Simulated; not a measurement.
Consider Ta2O5.

```xyz
14
Lattice="-3.6700 0.0000 0.0000 0.0000 -3.8591 0.0000 0.0000 0.0000 12.8670" Properties=species:S:1:pos:R:3 pbc="T T T"
Ta   -1.8350    0.0000    3.2167
Ta   -1.8350    0.0000    9.6502
Ta    0.0000    0.0000    0.0000
Ta    0.0000    0.0000    6.4335
O    -1.8350   -1.9295    3.2167
O    -1.8350   -1.9295    9.6502
O     0.0000    0.0000    4.3700
O     0.0000    0.0000   10.8035
O     0.0000   -1.9295    0.0000
O     0.0000   -1.9295    6.4335
O    -1.8350    0.0000    0.0000
O    -1.8350    0.0000    6.4335
O     0.0000    0.0000    2.0635
O     0.0000    0.0000    8.4970
```

Space group Pmmm; a structure from a database of computed crystals, not necessarily the ambient phase.

Level of theory: DFT PBEsol, scalar-relativistic, plane waves, PAW.

Q: Predict the valence pseudo-density and electron localisation function between the atoms.

A: Ta–O (1.83 Å): the density is about 1.3 e/Å³ at the midpoint; the ELF peaks at about 0.85 in the valence shell of O, 0.5 Å from its nucleus, and drops to about 0.25 between the two atoms: no shared electron pair shows on this line.
Ta–O (1.93 Å): the density is about 1 e/Å³ at the midpoint; the ELF peaks at about 0.85 in the valence shell of O, 0.6 Å from its nucleus, and drops to about 0.25 between the two atoms (no localised pair shows between them).

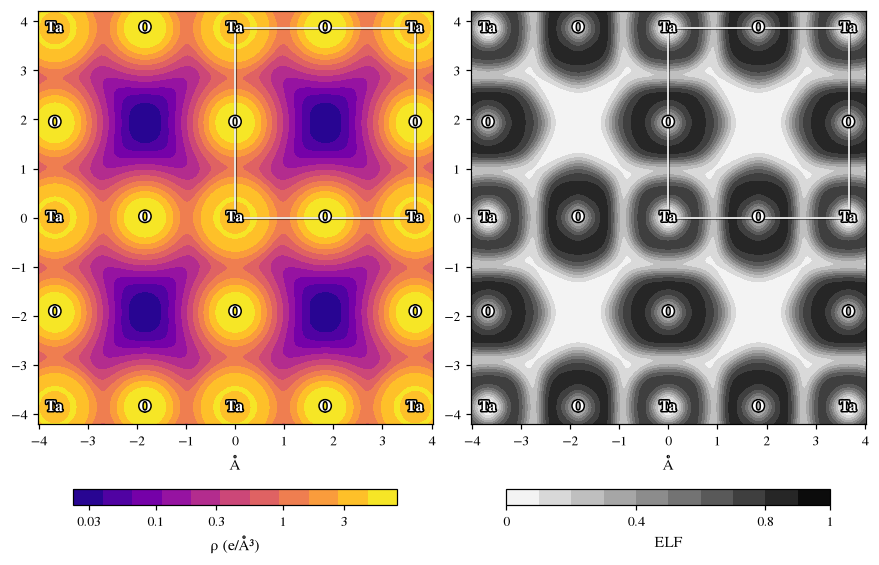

Computed valence pseudo-density and electron localisation function on the (001) plane of the calculation cell, in this order. 

The PBEsol single point behind this (14 atoms in its input) took 13 s of wall time on 2 threads of Intel Xeon 6975P-C (Granite Rapids), with a peak memory of 0.8 GiB. The command was `dft run input.yaml --threads 2 --pin off --max-ram 5120MiB --backend cpu --events-out ev --progress --plain --runs-dir out`. The host was shared, and the program was a development build.
